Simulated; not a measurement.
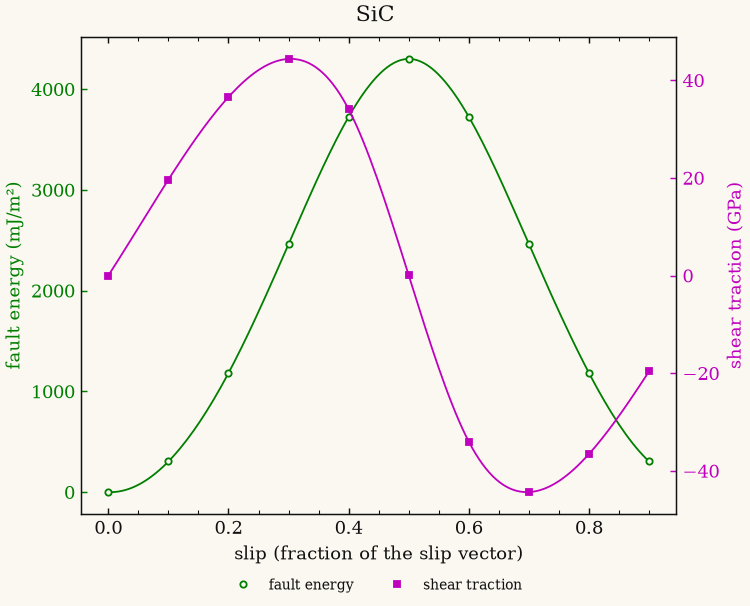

The picture above shows the fault energy and shear traction against slip for SiC, space group P6_3mc (No. 186).

Starting cell:
```xyz
8
Lattice="-3.0760 0.0000 0.0000 -1.5380 -2.6639 0.0000 0.0000 0.0000 10.0960" Properties=species:S:1:pos:R:3 pbc="T T T"
Si   -1.5380   -0.8880    6.6003
Si   -1.5380   -0.8880    1.5523
Si   -3.0760   -1.7759    9.1243
Si   -3.0760   -1.7759    4.0763
C    -1.5380   -0.8880    8.5437
C    -1.5380   -0.8880    3.4957
C    -3.0760   -1.7759    0.9717
C    -3.0760   -1.7759    6.0197
```

How it was computed, with an electronic-structure code: rigid slide of a crystal across a plane by tilting cell vector c, one fault a cell, unrelaxed, by plane-wave density functional theory with PAW datasets, free energies less that of the undisturbed cell; scalar-relativistic. Level: r2SCAN, no spin polarisation.

wave cutoff 500 eV; k mesh 8×8×3; occupations Gaussian; smearing width 0.05 eV; k shift (0, 0, 0) (mesh steps); start as given; height of the cut 0 (fraction of cell vector c); slip vector (1, 0) (multiples of cell vectors a and b).

The points at slip 0.6, 0.7, 0.8 and 0.9 follow from computed ones by symmetry.

### How high is the barrier to slip, and is there a metastable fault?

The highest fault energy among the points, a lower bound to the barrier to rigid slip along this vector, is 4300 mJ/m² at slip 0.5; no local minimum, hence no metastable fault, shows among the points.

### Read off the course of the shear traction.

It goes from 0.00 GPa at slip 0.0 to −19.64 GPa at 0.9, not monotonically, with a high of 44.36 GPa at 0.3 and a low of −44.36 GPa at 0.7.

### What does the calculation give for the spacing at cut?

1.94 Å.

Note: odd k mesh can miss points on the zone edge; reference crystal is not relaxed.

Cost: 6 of the runs behind this (r2SCAN single point; inputs of 8 atoms) took 12 to 42 s of wall time each (median 39 s), on 2 threads of Intel Xeon at 2.5 GHz (Skylake/Cascade Lake). Launch command: `dft run input.yaml --threads 2 --pin off --max-ram 5120MiB --backend cpu --events-out ev --progress --plain --runs-dir out`. The hosts were shared, and the program was a development build.
